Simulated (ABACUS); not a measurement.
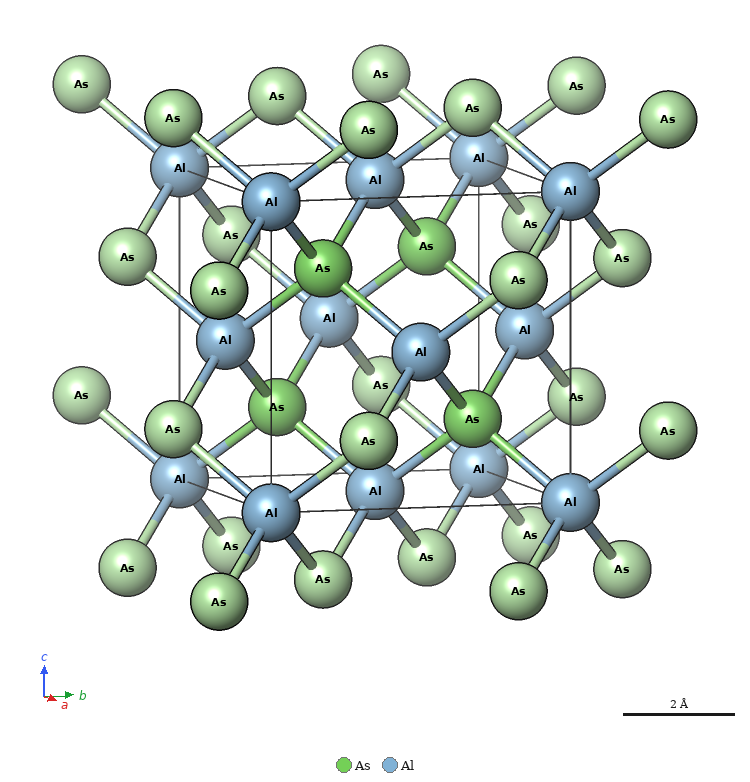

Fig. 1: The structure as given in the input (ball-and-stick view of the cell 4 times as large as that of the calculation, set on its symmetry axes, seen slightly off an axis; neighbours outside the cell are drawn fainter). Near neighbours in the crystal (not all of them lie inside the picture): As has 4 Al at 2.45 Å; Al has 4 As at 2.45 Å.

## AlAs: band-structure run

AlAs (F-43m, 2 atoms in the cell), computed with Kohn-Sham DFT of a periodic cell, SCAN, SG15 ONCV 1.2 PBE, no spin polarisation (ABACUS 3.10.1).

The structure derives from an entry of the Crystallography Open Database. It belongs to a series of runs on one base structure; here: bands on the converged density.

## Input
```
INPUT_PARAMETERS
suffix              AlAs
calculation         nscf
basis_type          pw
pseudo_dir          ./
symmetry            -1
dft_functional      scan
ecutwfc             97.0
pseudo_rcut         10
nspin               1
nbands              18
ks_solver           dav
smearing_method     fd
smearing_sigma      0.00367493
scf_thr             1e-08
scf_nmax            100
mixing_type         broyden
mixing_beta         0.7
mixing_tau          1
init_chg            file
pw_diag_thr         1e-07
out_band            1
kpar                4
```

## File STRU
```
ATOMIC_SPECIES
As 74.9216 As_ONCV_PBE-1.2.upf
Al 26.9815 Al_ONCV_PBE-1.2.upf

LATTICE_CONSTANT
1.8897261246

LATTICE_VECTORS
0.0000000000 2.8304000000 2.8304000000
2.8304000000 0.0000000000 2.8304000000
2.8304000000 2.8304000000 0.0000000000

ATOMIC_POSITIONS
Direct

As
0.0
1
0.7500000000 0.7500000000 0.7500000000 1 1 1

Al
0.0
1
0.0000000000 0.0000000000 0.0000000000 1 1 1
```

## File KPT
```
K_POINTS
12
Line
0.00000000 0.00000000 0.00000000 10 // G
0.50000000 0.00000000 0.50000000 10 // X
0.50000000 0.25000000 0.75000000 10 // W
0.37500000 0.37500000 0.75000000 10 // K
0.00000000 0.00000000 0.00000000 10 // G
0.50000000 0.50000000 0.50000000 10 // L
0.62500000 0.25000000 0.62500000 10 // U
0.50000000 0.25000000 0.75000000 10 // W
0.50000000 0.50000000 0.50000000 10 // L
0.37500000 0.37500000 0.75000000 1 // K
0.62500000 0.25000000 0.62500000 10 // U
0.50000000 0.00000000 0.50000000 1 // X
```

Command:
```bash
OMP_NUM_THREADS=1 mpirun -np 4 abacus > log
```

## The program's output
```
ABACUS v3.10.1

               Atomic-orbital Based Ab-initio Computation at UStc

 ------------------------------------------------------------------------------------

 READING GENERAL INFORMATION
                           global_out_dir = OUT.AlAs/
                           global_in_card = INPUT
                               pseudo_dir = ./
                              orbital_dir =
                                    DSIZE = 4
                                    GSIZE = 1

 READING UNITCELL INFORMATION
                                    ntype = 2
                  lattice constant (Bohr) = 1.88973
              lattice constant (Angstrom) = 1

 READING ATOM TYPE 1
                               atom label = As
                      L=0, number of zeta = 1
                      L=1, number of zeta = 1
                      L=2, number of zeta = 1
             number of atom for this type = 1

 READING ATOM TYPE 2
                               atom label = Al
                      L=0, number of zeta = 1
                      L=1, number of zeta = 1
                      L=2, number of zeta = 1
             number of atom for this type = 1

                        TOTAL ATOM NUMBER = 2
DIRECT COORDINATES
    atom                   x                   y                   z     mag                  vx                  vy                  vz
taud_As1            0.7500000000        0.7500000000        0.7500000000  0.0000        0.0000000000        0.0000000000        0.0000000000
taud_Al1            0.0000000000        0.0000000000        0.0000000000  0.0000        0.0000000000        0.0000000000        0.0000000000

                          Volume (Bohr^3) = 306.034
                             Volume (A^3) = 45.3495

 Lattice vectors: (Cartesian coordinate: in unit of a_0)
                   +0             +2.8304             +2.8304
              +2.8304                  +0             +2.8304
              +2.8304             +2.8304                  +0
 Reciprocal vectors: (Cartesian coordinate: in unit of 2 pi/a_0)
            -0.176653           +0.176653           +0.176653
            +0.176653           -0.176653           +0.176653
            +0.176653           +0.176653           -0.176653
 The esolver type has been set to : ksdft_pw

                PAO radial cut off (Bohr) = 10

 Read in pseudopotential file is As_ONCV_PBE-1.2.upf
                     pseudopotential type = NC
          exchange-correlation functional = PBE
                 nonlocal core correction = 0
                        valence electrons = 5
                                     lmax = 2
                           number of zeta = 0
                     number of projectors = 6
                           L of projector = 0
                           L of projector = 0
                           L of projector = 1
                           L of projector = 1
                           L of projector = 2
                           L of projector = 2
 XC functional updated to : scan
          exchange-correlation functional = SCAN
                PAO radial cut off (Bohr) = 10

 Read in pseudopotential file is Al_ONCV_PBE-1.2.upf
                     pseudopotential type = NC
          exchange-correlation functional = PBE
                 nonlocal core correction = 0
                        valence electrons = 11
                                     lmax = 1
                           number of zeta = 0
                     number of projectors = 4
                           L of projector = 0
                           L of projector = 0
                           L of projector = 1
                           L of projector = 1
 XC functional updated to : scan
          exchange-correlation functional = SCAN
     initial pseudo atomic orbital number = 0

 SETUP THE ELECTRONS NUMBER
            electron number of element As = 5
      total electron number of element As = 5
            electron number of element Al = 11
      total electron number of element Al = 11
            AUTOSET number of electrons:  = 16
                           occupied bands = 8
                                   NBANDS = 18
                                   NLOCAL = 18

%%%%%%%%%%%%%%%%%%%%%%%%%%%%%%%%%%%%%%%%%%%%%%%%%%%%%%%%%%%%%%%%%%%%%%%%%%%%%%%%%%%%%%%%%%%%%%%%%%%%%%%%%%
 Warning: the number of valence electrons in pseudopotential > 3 for Al: [Ne] 3s2 3p1
 Pseudopotentials with additional electrons can yield (more) accurate outcomes, but may be less efficient.
 If you're confident that your chosen pseudopotential is appropriate, you can safely ignore this warning.
%%%%%%%%%%%%%%%%%%%%%%%%%%%%%%%%%%%%%%%%%%%%%%%%%%%%%%%%%%%%%%%%%%%%%%%%%%%%%%%%%%%%%%%%%%%%%%%%%%%%%%%%%%

 SETUP THE PLANE WAVE BASIS
 energy cutoff for charge/potential (unit:Ry) = 388
            fft grid for charge/potential = [ 48, 48, 48 ]
                        fft grid division = [ 1, 1, 1 ]
        big fft grid for charge/potential = [ 48, 48, 48 ]
                                     nbxx = 110592
                                     nrxx = 110592

 SETUP PLANE WAVES FOR CHARGE/POTENTIAL
                    number of plane waves = 39597
                         number of sticks = 1531

 PARALLEL PW FOR CHARGE/POTENTIAL
     PROC   COLUMNS(POT)             PW
        1           1531          39597
 --------------- sum -------------------
        1           1531          39597
                            number of |g| = 378
                                  max |g| = 35.0761
                                  min |g| = 0

----------- Double Check Mixing Parameters Begin ------------
mixing_type: broyden
mixing_beta: 0.7
mixing_gg0: 1
mixing_gg0_min: 0.1
mixing_ndim: 8
----------- Double Check Mixing Parameters End ------------

 SETUP K-POINTS
                                    nspin = 1
                                   nkstot = 102
K-POINTS DIRECT COORDINATES
 KPOINTS    DIRECT_X    DIRECT_Y    DIRECT_Z  WEIGHT
       1  0.00000000  0.00000000  0.00000000  1.0000
       2  0.05000000  0.00000000  0.05000000  1.0000
       3  0.10000000  0.00000000  0.10000000  1.0000
       4  0.15000000  0.00000000  0.15000000  1.0000
       5  0.20000000  0.00000000  0.20000000  1.0000
       6  0.25000000  0.00000000  0.25000000  1.0000
       7  0.30000000  0.00000000  0.30000000  1.0000
       8  0.35000000  0.00000000  0.35000000  1.0000
       9  0.40000000  0.00000000  0.40000000  1.0000
      10  0.45000000  0.00000000  0.45000000  1.0000
      11  0.50000000  0.00000000  0.50000000  1.0000
      12  0.50000000  0.02500000  0.52500000  1.0000
      13  0.50000000  0.05000000  0.55000000  1.0000
      14  0.50000000  0.07500000  0.57500000  1.0000
      15  0.50000000  0.10000000  0.60000000  1.0000
      16  0.50000000  0.12500000  0.62500000  1.0000
      17  0.50000000  0.15000000  0.65000000  1.0000
      18  0.50000000  0.17500000  0.67500000  1.0000
      19  0.50000000  0.20000000  0.70000000  1.0000
      20  0.50000000  0.22500000  0.72500000  1.0000
      21  0.50000000  0.25000000  0.75000000  1.0000
      22  0.48750000  0.26250000  0.75000000  1.0000
      23  0.47500000  0.27500000  0.75000000  1.0000
      24  0.46250000  0.28750000  0.75000000  1.0000
      25  0.45000000  0.30000000  0.75000000  1.0000
      26  0.43750000  0.31250000  0.75000000  1.0000
      27  0.42500000  0.32500000  0.75000000  1.0000
      28  0.41250000  0.33750000  0.75000000  1.0000
      29  0.40000000  0.35000000  0.75000000  1.0000
      30  0.38750000  0.36250000  0.75000000  1.0000
[... 72 further k points ...]

           k-point number in this process = 26
       minimum distributed K point number = 25

[... K-POINTS CARTESIAN COORDINATES: 26 rows ...]

[... K-POINTS DIRECT COORDINATES: 26 rows ...]

 SETUP PLANE WAVES FOR WAVE FUNCTIONS
     energy cutoff for wavefunc (unit:Ry) = 97
              fft grid for wave functions = [ 48, 48, 48 ]
                    number of plane waves = 5961
                         number of sticks = 433

 PARALLEL PW FOR WAVE FUNCTIONS
     PROC   COLUMNS(POT)             PW
        1            433           5961
 --------------- sum -------------------
        1            433           5961

 SETUP NONLOCAL PSEUDOPOTENTIALS IN PLANE WAVE BASIS
 As non-local projectors:
 projector 1 L=0
 projector 2 L=0
 projector 3 L=1
 projector 4 L=1
 projector 5 L=2
 projector 6 L=2
 Al non-local projectors:
 projector 1 L=0
 projector 2 L=0
 projector 3 L=1
 projector 4 L=1
      TOTAL NUMBER OF NONLOCAL PROJECTORS = 26

 Init Non-Local PseudoPotential table :
 Init Non-Local-Pseudopotential done.

                                     npwx = 4960

 -------------------------------------------
 NONSELF-CONSISTENT
 -------------------------------------------
                                 init_chg = file
 try to read charge from file
 Read in the charge density: OUT.AlAs//AlAs-CHARGE-DENSITY.restart
 try to read kinetic energy density from file
 Read in the kinetic energy density: OUT.AlAs//AlAs-TAU-DENSITY.restart

 PW ALGORITHM --------------- ION=   1  ELEC=   1--------------------------------

 k(1/102) Iter steps (avg)=13 threshold=1e-07
 k(2/102) Iter steps (avg)=11 threshold=1e-07
 k(3/102) Iter steps (avg)=12 threshold=1e-07
 k(4/102) Iter steps (avg)=12 threshold=1e-07
 k(5/102) Iter steps (avg)=12 threshold=1e-07
 k(6/102) Iter steps (avg)=12 threshold=1e-07
 k(7/102) Iter steps (avg)=15 threshold=1e-07
 k(8/102) Iter steps (avg)=18 threshold=1e-07
 k(9/102) Iter steps (avg)=16 threshold=1e-07
 k(10/102) Iter steps (avg)=14 threshold=1e-07

 k(11/102) Iter steps (avg)=13 threshold=1e-07
 k(12/102) Iter steps (avg)=13 threshold=1e-07
 k(13/102) Iter steps (avg)=14 threshold=1e-07
 k(14/102) Iter steps (avg)=15 threshold=1e-07
 k(15/102) Iter steps (avg)=18 threshold=1e-07
 k(16/102) Iter steps (avg)=19 threshold=1e-07
 k(17/102) Iter steps (avg)=21 threshold=1e-07
 k(18/102) Iter steps (avg)=20 threshold=1e-07
 k(19/102) Iter steps (avg)=18 threshold=1e-07
 k(20/102) Iter steps (avg)=18 threshold=1e-07
 k(21/102) Iter steps (avg)=21 threshold=1e-07
 k(22/102) Iter steps (avg)=19 threshold=1e-07
 k(23/102) Iter steps (avg)=20 threshold=1e-07
 k(24/102) Iter steps (avg)=19 threshold=1e-07
 k(25/102) Iter steps (avg)=18 threshold=1e-07
 k(26/102) Iter steps (avg)=18 threshold=1e-07
[... levels at 26 k points of this process ...]

 Density error is 0.00000000000
                          Error Threshold = 1.00000000000e-07
----------------------------------------------------------
     Energy           Rydberg                 eV
----------------------------------------------------------
 E_KohnSham     -151.2264429188      -2057.5413119678
 E_KS(sigma->0) -151.2264429184      -2057.5413119620
 E_Harris       -151.2264429188      -2057.5413119678
 E_band         -40.7047942245       -553.8171373701
 E_one_elec     -108.1172268284      -1471.0103368243
 E_Hartree      46.6173513386        634.2616038723
 E_xc           -18.9051027918       -257.2171192447
 E_Ewald        -70.8214646363       -963.5754597595
 E_entropy(-TS) -0.0000000009        -0.0000000116
 E_descf        0.0000000000         0.0000000000
 E_exx          0.0000000000         0.0000000000
 E_Fermi        0.4934989979         6.7143983287
----------------------------------------------------------

 charge density convergence is achieved
 final etot is -2057.5413120 eV
 EFERMI = 6.7143983287 eV

 STATE ENERGY(eV) AND OCCUPATIONS    NSPIN == 1
 1/26 kpoint (Cartesian) = 0.0000 0.0000 0.0000 (4957 pws)
       1       -100.461      0.0196078
       2       -60.1071      0.0196078
       3       -60.1071      0.0196078
       4       -60.1071      0.0196078
       5       -6.58559      0.0196078
       6        5.85808      0.0196078
       7        5.85808      0.0196078
       8        5.85808      0.0196078
       9        8.38545    5.99628e-17
      10        10.5330    1.33321e-35
      11        10.5330    1.33321e-35
      12        10.5330    1.33321e-35
      13        15.3666    1.38238e-77
      14        15.3666    1.38238e-77
      15        15.5734    2.20705e-79
      16        18.0535        0.00000
      17        18.0535        0.00000
      18        18.0535        0.00000

 2/26 kpoint (Cartesian) = 0.0000 0.017665 0.0000 (4945 pws)
       1       -100.461      0.0196078
       2       -60.1071      0.0196078
       3       -60.1071      0.0196078
       4       -60.1071      0.0196078
       5       -6.55115      0.0196078
       6        5.54480      0.0196078
       7        5.76085      0.0196078
       8        5.76085      0.0196078
       9        8.71883    7.62398e-20
      10        10.4078    1.63017e-34
      11        10.6848    6.39803e-37
      12        10.6848    6.39803e-37
      13        14.9359    7.61634e-74
      14        15.4137    5.39007e-78
      15        15.7728    4.09020e-81
      16        18.1332        0.00000
      17        18.1332        0.00000
      18        18.3359        0.00000

 3/26 kpoint (Cartesian) = 0.0000 0.035331 0.0000 (4945 pws)
       1       -100.461      0.0196078
       2       -60.1071      0.0196078
       3       -60.1071      0.0196078
       4       -60.1071      0.0196078
       5       -6.44879      0.0196078
       6        4.87478      0.0196078
       7        5.50585      0.0196078
       8        5.50585      0.0196078
       9        9.42155    6.00399e-26
      10        10.0842    1.05468e-31
      11        11.1023    1.51361e-40
      12        11.1023    1.51361e-40
      13        14.0922    1.61994e-66
      14        15.5549    3.19697e-79
      15        16.3234    6.75538e-86
      16        18.3725        0.00000
      17        18.3725        0.00000
      18        18.8262        0.00000

 4/26 kpoint (Cartesian) = 0.0000 0.052996 0.0000 (4933 pws)
       1       -100.461      0.0196078
       2       -60.1072      0.0196078
       3       -60.1071      0.0196078
       4       -60.1071      0.0196078
       5       -6.28153      0.0196078
       6        4.11073      0.0196078
       7        5.16664      0.0196078
       8        5.16664      0.0196078
       9        9.65938    5.15978e-28
      10        10.1033    7.19222e-32
      11        11.7081    8.27540e-46
      12        11.7081    8.27540e-46
      13        13.3718    2.93027e-60
      14        15.7902    2.88920e-81
      15        17.1186        0.00000
      16        18.7716        0.00000
      17        18.7716        0.00000
      18        19.3147        0.00000

 5/26 kpoint (Cartesian) = 0.0000 0.070661 0.0000 (4933 pws)
       1       -100.461      0.0196078
       2       -60.1072      0.0196078
       3       -60.1072      0.0196078
       4       -60.1072      0.0196078
       5       -6.05501      0.0196078
       6        3.34004      0.0196078
       7        4.80559      0.0196078
       8        4.80559      0.0196078
       9        9.20746    4.34449e-24
      10        10.3450    5.71584e-34
      11        12.4347    4.04408e-52
      12        12.4347    4.04407e-52
      13        13.2486    3.44532e-59
      14        16.1194    3.99300e-84
      15        18.0660        0.00000
      16        19.3272        0.00000
      17        19.3272        0.00000
      18        19.8447        0.00000

 6/26 kpoint (Cartesian) = 0.0000 0.088327 0.0000 (4953 pws)
       1       -100.461      0.0196078
       2       -60.1073      0.0196078
       3       -60.1072      0.0196078
       4       -60.1072      0.0196078
       5       -5.77854      0.0196078
       6        2.59499      0.0196078
       7        4.46283      0.0196078
       8        4.46283      0.0196078
       9        8.77032    2.72228e-20
      10        10.0169    4.05188e-31
      11        13.2362    4.41542e-59
      12        13.2362    4.41542e-59
      13        13.8743    1.26661e-64
      14        16.5422    8.49745e-88
      15        19.0810        0.00000
      16        20.0222        0.00000
      17        20.0222        0.00000
      18        20.4764        0.00000

[... levels at 20 further k points ...]

 --------------------------------------------
 !FINAL_ETOT_IS -2057.541311967779 eV
 --------------------------------------------

 Output bands in file: OUT.AlAs/BANDS_1.dat
```

## Standard output
```
ABACUS v3.10.1

               Atomic-orbital Based Ab-initio Computation at UStc

4,OpenMP thread number: 1,Total thread number: 4,Local thread limit: 96

 dft_functional readin is: scan
 dft_functional in pseudopot file is: PBE
 Please make sure this is what you need
 dft_functional readin is: scan
 dft_functional in pseudopot file is: PBE
 Please make sure this is what you need

%%%%%%%%%%%%%%%%%%%%%%%%%%%%%%%%%%%%%%%%%%%%%%%%%%%%%%%%%%%%%%%%%%%%%%%%%%%%%%%%%%%%%%%%%%%%%%%%%%%%%%%%%
 Warning: the number of valence electrons in pseudopotential > 3 for Al: [Ne] 3s2 3p1
 Pseudopotentials with additional electrons can yield (more) accurate outcomes, but may be less efficient.
 If you're confident that your chosen pseudopotential is appropriate, you can safely ignore this warning.
%%%%%%%%%%%%%%%%%%%%%%%%%%%%%%%%%%%%%%%%%%%%%%%%%%%%%%%%%%%%%%%%%%%%%%%%%%%%%%%%%%%%%%%%%%%%%%%%%%%%%%%%%

 UNIFORM GRID DIM        : 48 * 48 * 48
 UNIFORM GRID DIM(BIG)   : 48 * 48 * 48
 ---------------------------------------------------------
 ---------------------------------------------------------
 SPIN    KPOINTS         PROCESSORS  THREADS
 1       102             4           4
 ---------------------------------------------------------
 Use plane wave basis
 ---------------------------------------------------------
 ELEMENT NATOM       XC
 As      1
 Al      1
 ---------------------------------------------------------
 Initial plane wave basis and FFT box
 ---------------------------------------------------------
 -------------------------------------------
 NONSELF-CONSISTENT :
 -------------------------------------------
 START CHARGE      : file
 ITER       ETOT/eV          EDIFF/eV         DRHO         DKIN     TIME/s
 DA1     -2.05754131e+03   0.00000000e+00   0.0000e+00   0.0000e+00  24.27
```

## Results in brief

```tsv
quantity	value
outcome	converged
space group (tolerance 0.01 Å)	F-43m (216)
electrons treated	16
Fermi energy of the self-consistent step	6.788 eV
gap on the band path	1.67 eV
hardware	4 threads of AMD EPYC (Zen 5), 16 GiB of memory available, shared host
wall time	25 s (CPU time 99 s)
peak memory	0.52 GiB
```
